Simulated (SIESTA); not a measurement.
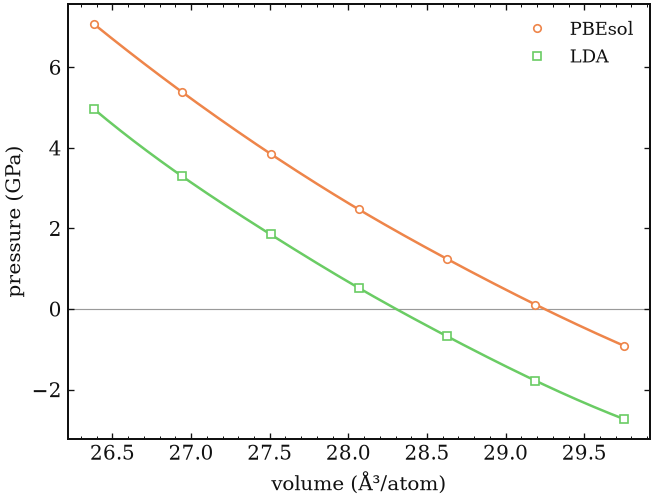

Plotted: pressure against volume, with one curve for each functional, for HgSe (space group F-43m).

Calculation (SIESTA 5.4.2): DFT in numerical atomic orbitals with pseudopotentials, no spin polarisation; energies at scaled volumes of the given cell, shape and fractions fixed, counted from the fit's minimum, third-order Birch-Murnaghan fit. All runs: no spin polarisation.

```json
{"setting": "k mesh", "value": "8×8×8"}
{"setting": "occupations", "value": "Fermi–Dirac"}
{"setting": "smearing width", "value": "0.05 eV"}
{"setting": "potentials", "value": "PseudoDojo 0.4 standard, converted to PSML, two zetas on semicore shells"}
```

Tabulate the plotted points.

PBEsol:
```json
{"volume (Å³/atom)": "26.38", "pressure (GPa)": "7.07"}
{"volume (Å³/atom)": "26.94", "pressure (GPa)": "5.38"}
{"volume (Å³/atom)": "27.51", "pressure (GPa)": "3.85"}
{"volume (Å³/atom)": "28.07", "pressure (GPa)": "2.47"}
{"volume (Å³/atom)": "28.63", "pressure (GPa)": "1.24"}
{"volume (Å³/atom)": "29.19", "pressure (GPa)": "0.11"}
{"volume (Å³/atom)": "29.75", "pressure (GPa)": "-0.91"}
```

LDA:
```json
{"volume (Å³/atom)": "26.38", "pressure (GPa)": "4.96"}
{"volume (Å³/atom)": "26.94", "pressure (GPa)": "3.29"}
{"volume (Å³/atom)": "27.51", "pressure (GPa)": "1.85"}
{"volume (Å³/atom)": "28.07", "pressure (GPa)": "0.52"}
{"volume (Å³/atom)": "28.63", "pressure (GPa)": "-0.68"}
{"volume (Å³/atom)": "29.19", "pressure (GPa)": "-1.78"}
{"volume (Å³/atom)": "29.75", "pressure (GPa)": "-2.73"}
```

Limits of the calculation: mulliken charges mean little with such far-reaching orbitals; short basis over semicore shells; spin-orbit coupling left out, heavy elements; valence orbitals made in semicore potential.

Wall times with 2 atoms in the input: LDA single point (7 runs), 19 to 20 s each; PBEsol single point (7 runs), 20 to 21 s each; LDA equation of state, 2.2 min; PBEsol equation of state, 2.4 min. They ran on one thread of Intel Xeon 6975P-C (Granite Rapids). Each time covers all that its run computed. The hosts were shared with other jobs, which can slow a run.
